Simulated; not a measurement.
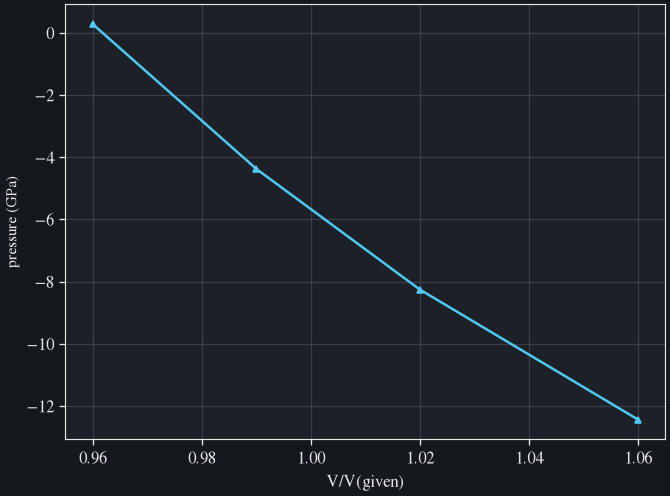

The picture above shows the pressure against V/V(given) for YPd₃, space group Pm-3m (No. 221).

Starting cell:
```xyz
4
Lattice="4.0680 0.0000 0.0000 0.0000 4.0680 0.0000 0.0000 0.0000 4.0680" Properties=species:S:1:pos:R:3 pbc="T T T"
Y     0.0000    0.0000    0.0000
Pd    0.0000    2.0340    2.0340
Pd    2.0340    0.0000    2.0340
Pd    2.0340    2.0340    0.0000
```

How it was computed, with an electronic-structure code: periodic Kohn-Sham DFT of a crystal at fixed atoms, scaled to the stated factor times the given cell; pressure positive in compression. Level: LDA.

method frozen-core PAW; relativity scalar; k mesh 8×8×8; occupations Fermi–Dirac; smearing width 0.05 eV; wave cutoff 420 eV; PAW set soft_2.

V(given) is 16.83 Å³/atom.

From this curve and the settings, what does the calculation give for the largest field gradient Vzz at the same points?

The largest field gradient Vzz rises from −9.779 1e21 V/m² at V/V(given) 0.96 to −8.013 1e21 V/m² at 1.06.

| V/V(given) | largest field gradient Vzz (1e21 V/m²) |
| --- | --- |
| 0.96 | −9.779 |
| 0.99 | −9.128 |
| 1.02 | −8.595 |
| 1.06 | −8.013 |

Limits of the calculation: PAW files made with PBE; field gradient without spin-orbit coupling on heavy atoms; no gap: field gradients move with the k mesh.

Time and hardware: 4 timed runs behind this (inputs of 4 atoms) took 6 to 8.4 s of wall time each, on one thread of Arm Neoverse V1. Launch command: `dft run input.yaml --threads 1 --pin off --max-ram 4096MiB --backend cpu --events-out ev --progress --plain --runs-dir out`. The hosts were shared with other jobs. The program was a development build.
